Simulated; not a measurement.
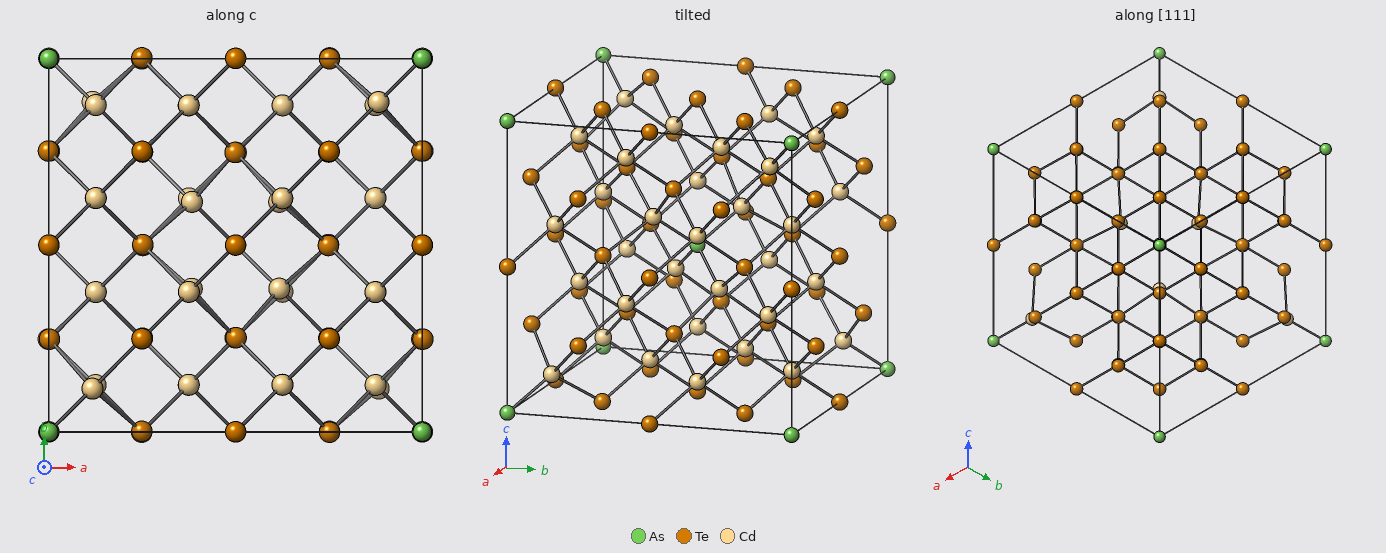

A ball-and-stick rendering, viewed along the c axis, slightly off an axis and along [111]. The lines enclose the drawn cell (a repeat of the simulation cell); boundary atoms appear with their images.

Size of the cell: a = 13.24 Å, b = 13.24 Å, c = 13.24 Å, α = 90.00°, β = 90.00°, γ = 90.00°.

The composition is Cd$_{16}$Te$_{15}$As.

> What lies around As?

Each As has four Cd in a tetrahedral arrangement at about 2.7 Å.

> How many neighbours does Te have, and of what kind?

Four Cd in a tetrahedral arrangement at about 2.9 Å.

> What is the topology of the bonding, in broad terms?

The bonds build a three-dimensional framework.

The cell started as a structure listed in the Materials Project, repeated into a supercell with a point defect put in. The atoms were relaxed in a fixed cell with the program, DFT PBE, scalar-relativistic, plane waves, PAW.

Cost: the PBE relaxation behind this (32 atoms in its input) took 20 min of wall time on 4 threads of Intel Xeon at 2.7 GHz, with a peak memory of 7.2 GiB. The host was shared, so the time is rough. The program was a development build.
